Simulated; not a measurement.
System: TaRu, space group Pm-3m (No. 221).

Structure:
```
CELL_PARAMETERS angstrom
3.18700 0.00000 0.00000
0.00000 3.18700 0.00000
0.00000 0.00000 3.18700
ATOMIC_POSITIONS crystal
Ta 0.50000 0.50000 0.50000
Ru 0.00000 0.00000 0.00000
```

Computed with an electronic-structure code: one atom of a crystal moved over a plane, all else fixed, by plane-wave density functional theory with PAW datasets, free energies less that of the undisturbed cell. Level: r2SCAN, no spin polarisation.

wave cutoff 500 eV; k mesh 16×16×16; occupations Gaussian; smearing width 0.15 eV; k shift (0, 0, 0) (mesh steps); start as given; moved atom 1; direction 1 (0.7071, 0.7071, 0) (Cartesian unit vector); direction 2 (0, 0, 1) (Cartesian unit vector).

Describe the result: the map of the energy change over displacement d2 and displacement d1. The grid: displacement d2 −0.45, −0.225, 0, 0.225, 0.45 Å; displacement d1 −0.45, −0.225, 0, 0.225, 0.45 Å.

At the origin the energy is lower than all eight neighbouring grid points, so a minimum lies at or close to the given structure. The energy change is least, 0.00 eV/cell, at displacement d2 of 0 Å and displacement d1 of 0 Å, and largest, 1.49 eV/cell, at displacement d2 of −0.45 Å and displacement d1 of −0.45 Å (and at equivalent points).

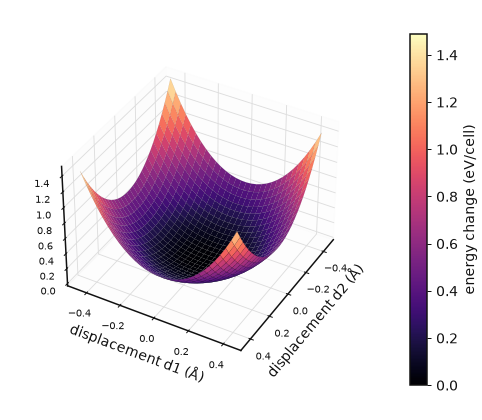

Keep in mind: atoms far too close at some points of the scan; reference crystal is not relaxed.

Cost: 9 of the runs behind this (r2SCAN single point; inputs of 2 atoms) needed 6.6 to 56 s of wall time each (median 39 s), on one thread of Intel Xeon 6975P-C (Granite Rapids) or Intel Xeon Platinum 8488C (Sapphire Rapids). Launch command: `dft run input.yaml --threads 1 --pin off --max-ram 2560MiB --backend cpu --events-out ev --progress --plain --runs-dir out`. The hosts were shared with other jobs. The program was a development build.
